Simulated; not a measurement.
Start from this file.

```
CELL_PARAMETERS angstrom
3.86750 2.23290 -3.19125
0.00021 4.46616 3.19175
3.86791 -2.23290 3.19175
ATOMIC_POSITIONS crystal
P 0.00000 0.00000 0.00000
P 0.00000 0.50000 0.50000
P 0.50000 0.00000 0.50000
Al 0.25108 0.24894 0.74894
P 0.50000 0.50000 0.00000
Al 0.25108 0.74894 0.24894
Al 0.75108 0.24894 0.24894
Al 0.75108 0.74894 0.74894
```

**What crystal do these data define?**

The structure is one of AlP. Strictly the space group is R3m (No. 160, within 0.01 Å). It is a distorted form of a face-centred cubic structure, space group F-43m (No. 216) within 0.25 Å: zinc blende (sphalerite type). Cell content: 4 Al, 4 P, that is 4 formula units. Each P atom is coordinated by four Al in a tetrahedral arrangement at 2.37 to 2.38 Å. Al is linked to four P in a tetrahedral arrangement at 2.37 to 2.38 Å. The bonds build a three-dimensional framework.

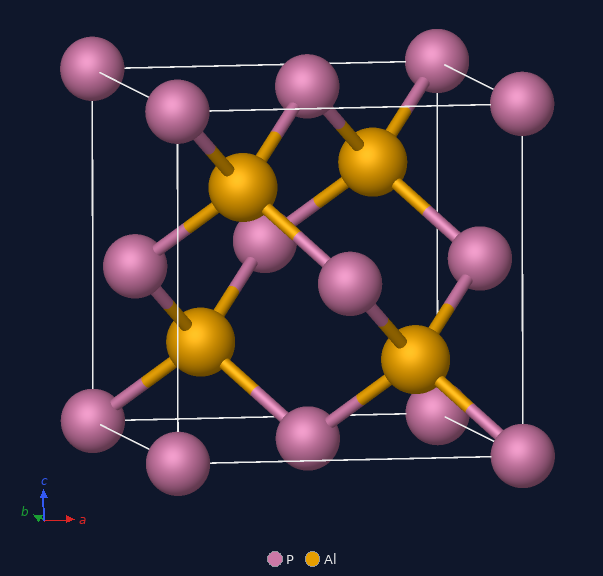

Ball-and-stick representation of a periodic structure, projected slightly off an axis. One drawn cell (a repeat of the simulation cell) is outlined, and atoms on its boundary appear in each equivalent place. Colours: aluminium orange, phosphorus pink.

The cell started as a measured structure from the Crystallography Open Database. It was relaxed with DFT PBE, scalar-relativistic, plane waves, PAW under a constraint or pressure on the cell, so some stress remains.

The PBE cell relaxation behind this (2 atoms in its input) took 27 s on one thread of AMD EPYC 7R43 (Zen 3), with a peak memory of 0.45 GiB. The command was `dft run input.yaml --threads 1 --pin off --max-ram 2560MiB --backend cpu --events-out ev --progress --plain --runs-dir out`. The host was shared with other jobs. The program was a development build.
